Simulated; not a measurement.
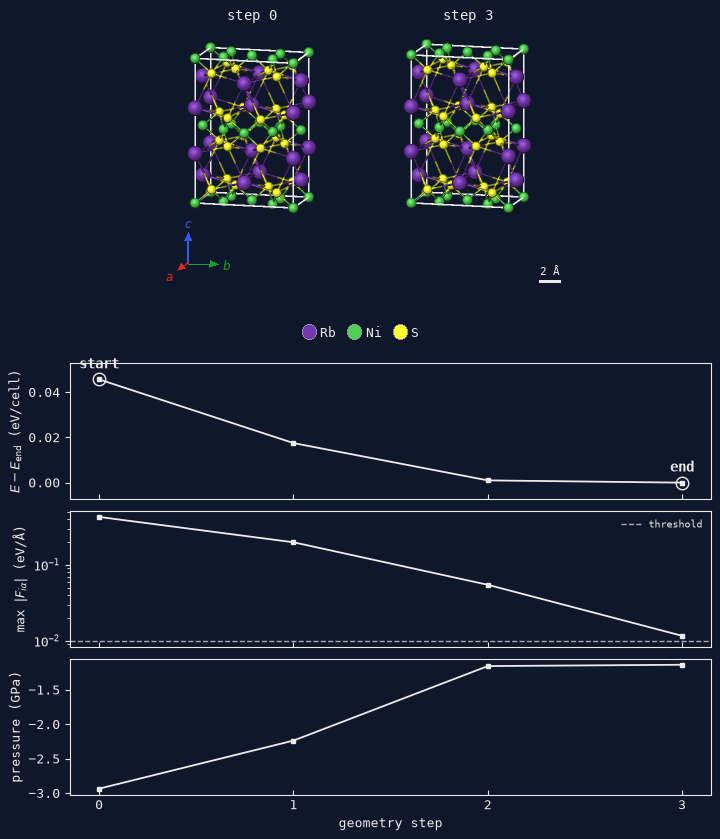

First and last geometry of a relaxation of solid Rb2Ni3S4 (set up in Fmmm), with the history of the run. The picture is a ball-and-stick view of the conventional cell (4 times the calculation's cell), seen slightly off an axis. Lengths and directions refer to the drawn axes.

Case: volume × 1.10, shape and atoms relaxed.

The calculation used an electronic-structure code, DFT r2SCAN, scalar-relativistic, plane waves, PAW. Settings: plane-wave cutoff 500 eV; k-point mesh 6 × 6 × 6; occupations gaussian; smearing width 0.02 eV; no spin polarisation; cell relaxed at fixed volume; force threshold 0.01 eV/Å; at most 30 steps.

Did the run converge, and what did it change?

The run was cut off at its time limit before it had confirmed the relaxation, so the last structure need not be the relaxed one. After 3 geometry steps the energy has fallen by 45.6 meV per cell of the calculation. The largest force component goes from 0.43 to 0.012 eV/Å. The pressure goes from −2.93 to −1.14 GPa. The largest moves relative to the cell, 0.077 Å, are those of Rb atoms. Largest moves by element: Rb 0.077 Å, S 0.052 Å. Ni stays in place. The drawn cell changes at constant volume: a 5.970 → 5.895 Å (−1.2 %), b 10.114 → 10.010 Å (−1.0 %), c 14.649 → 14.987 Å (+2.3 %). Some distances before and after: Rb–S 3.954 → 4.138 Å, Rb–S 3.538 → 3.497 Å, Rb–S 3.469 → 3.436 Å, Ni–S 2.240 → 2.213 Å. The space group stays Fmmm (No. 69).

Limits of the set-up: an element that often carries a moment was run without spin polarisation.

Timing: the r2SCAN fixed-volume relaxation behind this (9 atoms in its input) was stopped at its time limit after 4.9 min of wall time on 2 threads of Intel Xeon at 2.7 GHz, with a peak memory of 1.8 GiB. Command: `dft run input.yaml --threads 2 --pin off --max-ram 5120MiB --backend cpu --events-out ev --progress --plain --runs-dir out`. The host was shared with other jobs. The program was a development build.
